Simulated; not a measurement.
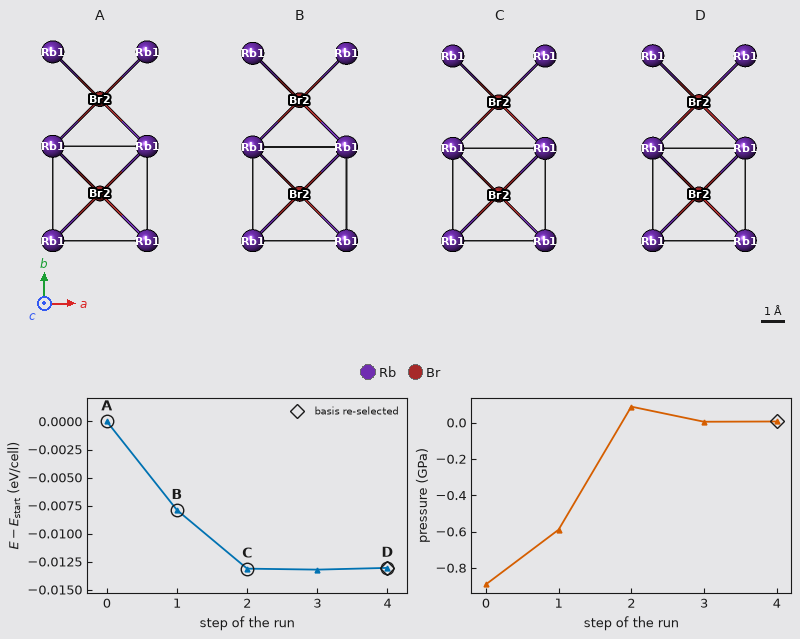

Frames of a relaxation of solid RbBr (set up in Pm-3m), marked on the history of the run. A ball-and-stick model of the cell of the calculation, repeated 1 × 2 × 1 with one cell outlined, seen along the c axis.

Case: relaxed again under DFT PBE+D3(BJ), scalar-relativistic, plane waves, PAW.

The calculation used DFT PBE+D3(BJ), scalar-relativistic, plane waves, PAW. (plane-wave cutoff 420 eV; k-point mesh 6 × 6 × 6; occupations gaussian; smearing width 0.02 eV; no spin polarisation; cell and atoms relaxed; force threshold 0.005 eV/Å; at most 50 steps)

**What happens along the run?**

The atoms keep their places relative to the cell (all moves are under 0.005 Å). The drawn cell changes as follows: a = b = c 4.193 → 4.107 Å (−2.1 %); the volume changes by −6.0 %. Some distances before and after: Rb1–Br2 3.631 → 3.557 Å. The space group stays Pm-3m (No. 221). Over 3 accepted moves (4 points after the start) the energy falls by 13.1 meV per cell of the calculation. All forces vanish by symmetry, so only the cell relaxes. Pressure: −0.89 GPa at the start and 0.01 GPa at the end. The SCF was repeated once at an unchanged geometry on a basis and grid sized afresh for the cell, which shifted the energy by 0.2 meV per cell of the calculation at most. Cost: 5.8 s on 1 thread of Arm Neoverse V2, with other jobs on the host, peak memory 0.31 GiB. Energy changes below include the shifts from bases selected anew. From step 0 to 1: volume −2.3 %, energy −7.9 meV per cell of the calculation. From step 1 to 2: volume −4.3 %, energy −5.2 meV per cell of the calculation. From step 2 to 4: volume +0.5 %, energy +0.1 meV per cell of the calculation.
